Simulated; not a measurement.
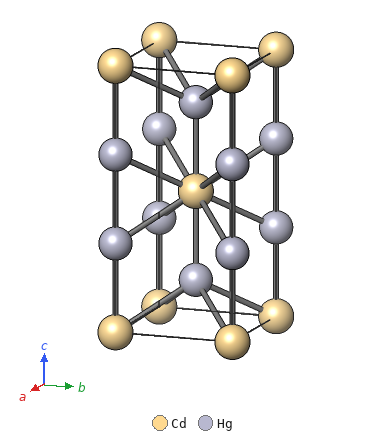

Ball-and-stick representation of a periodic structure, projected slightly off an axis. The lines enclose the conventional unit cell; boundary atoms appear with their images.

The box has a = 4.11 Å, b = 4.11 Å, c = 8.98 Å, α = 90.00°, β = 90.00°, γ = 90.00°.

Bond cut-offs: Cd–Hg up to 3.35 Å, Hg–Hg up to 3.22 Å (cut-off distances).

**Work out the formula from the picture.**

CdHg2. The cell holds 2 Cd, 4 Hg, counting shared atoms by their share.

**Give the crystal system and centring.**

Body-centred tetragonal.

**Name the space group.**

I4/mmm (No. 139), with Cd on 2a and Hg on 4e.

The initial geometry was a structure listed in the Materials Project. Earlier steps of the study may have refined or changed the cell and positions. It was set up as input for a calculation with the program.

Cost: the PBE single point behind this (3 atoms in its input) lasted 0.03 s of wall time on one thread (processor not recorded). The program was a development build.
